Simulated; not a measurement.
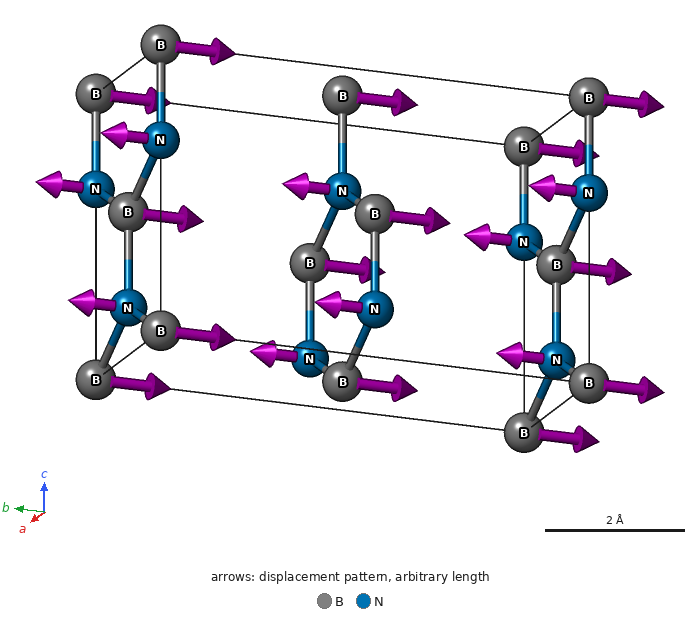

The lowest optical mode of crystalline BN, space group Fmm2 (No. 42), at the zone centre. The purple arrows are the displacements of the atoms (eigenvector over the root of the mass), of arbitrary overall length and sign. A ball-and-stick model of the conventional cell (4 times the calculation's cell), seen from a free direction. Lengths and directions refer to the drawn axes.

Method: DFT PBE+D3(BJ), scalar-relativistic, plane waves, PAW. Settings: plane-wave cutoff 420 eV; k-point mesh 12 × 12 × 12; occupations fixed; no spin polarisation.

Frequencies are those without the non-analytic (LO–TO) term.

Is the structure stable against all modes at this point?

Yes: this softest mode has a real frequency, and so have all others here. That speaks for this wave vector alone: the rest of the zone wasn't checked in this run. This is the B₂ mode at 751 cm⁻¹, the lowest optical level, infrared- and Raman-active by symmetry. The B sublattice moves against the N sublattice, along b; the B–N bond lengths don't change to first order, so for these it is a bending, tilting or sliding motion; the kinetic energy is shared as B 56 %, N 44 %. Its infrared intensity is 1.8 (D/Å)²/amu.

The PBE+D3(BJ) phonon run behind this took 1.8 min of wall time on one thread of Intel Xeon Platinum 8259CL (Skylake/Cascade Lake), with a peak memory of 0.75 GiB. Launch command: `dft run input.yaml --threads 1 --pin off --max-ram 3072MiB --backend cpu --events-out ev --progress --plain --runs-dir out`. The host was shared with other jobs. The program was a development build.
